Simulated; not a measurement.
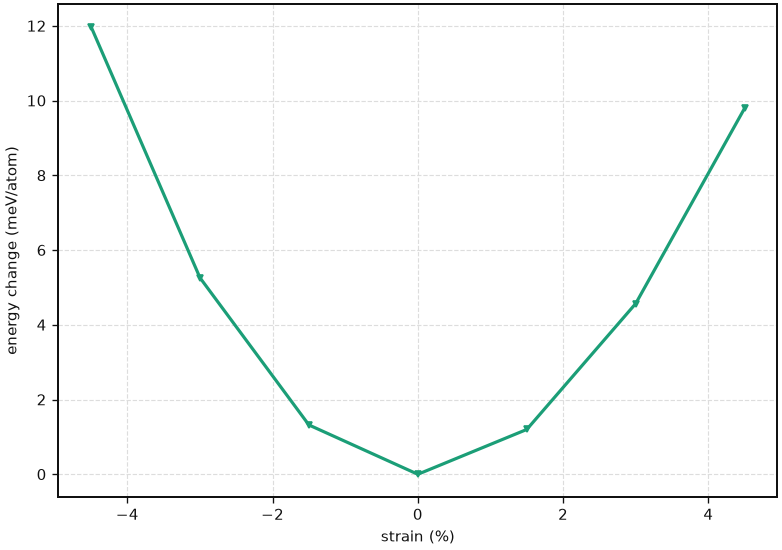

The plot gives the computed energy change against strain for CaGaSi, space group P-6m2 (No. 187).

The given structure:
```yaml
crystal:
  lattice:
    - [4.14927, 0.00000, 0.00000]
    - [-2.07463, 3.59337, 0.00000]
    - [0.00000, 0.00000, 4.36476]
  atoms:
    - { symbol: Ca, position: [0.66667, 0.33333, 0.00000] }
    - { symbol: Ga, position: [0.00000, 0.00000, 0.50000] }
    - { symbol: Si, position: [0.33333, 0.66667, 0.50000] }
```

Calculation: energy, stress and cell of a relaxed crystal along a series of strains, atoms and what the cell freedom names relaxed within the symmetry; stress is positive in compression; plane waves with PAW datasets, Γ-centred k mesh; energies extrapolated to zero smearing. Level: PBE, no spin polarisation.

wave cutoff 420 eV; k mesh 12×12×10; occupations Gaussian; smearing width 0.1 eV; strain kind stretch along c with a and b held; cell freedom cell held, only c stretched.

From this curve and the settings, what does the calculation give for the stress zz, c/a and stress xx at the same points?

The stress zz falls from 4.07 GPa at strain −4.5 % to −3.03 GPa at 4.5 %, and changes sign near 0.0 %. The c/a rises from 1.0046 at strain −4.5 % to 1.0993 at 4.5 %. The stress xx falls from 0.98 GPa at strain −4.5 % to −0.77 GPa at 4.5 %, and changes sign near 0.1 %.

| strain (%) | stress zz (GPa) | c/a | stress xx (GPa) |
| --- | --- | --- | --- |
| −4.5 | 4.07 | 1.0046 | 0.98 |
| −3.0 | 2.62 | 1.0204 | 0.63 |
| −1.5 | 1.28 | 1.0362 | 0.30 |
| 0.0 | 0.02 | 1.0519 | 0.02 |
| 1.5 | −1.12 | 1.0677 | −0.25 |
| 3.0 | −2.12 | 1.0835 | −0.52 |
| 4.5 | −3.03 | 1.0993 | −0.77 |

Timing: 7 timed runs behind this (PBE single point; inputs of 3 atoms) took 9.4 to 21 s of wall time each (median 20 s), on one thread (processor not recorded). The program was a development build.
